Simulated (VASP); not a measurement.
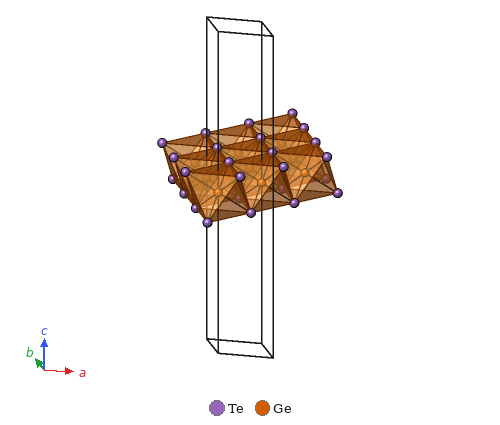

Polyhedra are drawn about Ge (bonds: Ge–Te below 3.4 Å); other atoms are plain spheres.

GeSb4Te7 (space group P-3m1, No. 164). Coordinates: a cell listed in the Materials Project, as set up for an electronic-structure calculation.

### What figure surrounds each Ge atom, and what does it share with the other drawn polyhedra?

Ge: GeTe6 octahedron, sharing edges with six neighbours.

### How do these polyhedra hang together as a whole?

They form layers of edge-sharing octahedra parallel to (001). Their corner atoms also have Sb as close neighbours (those links are not drawn).

Time and hardware: the PBE single point behind this (12 atoms in its input) took 4.8 min on one MPI rank of AMD EPYC 9R14 (Zen 4). The host was shared with other jobs, which can slow a run.
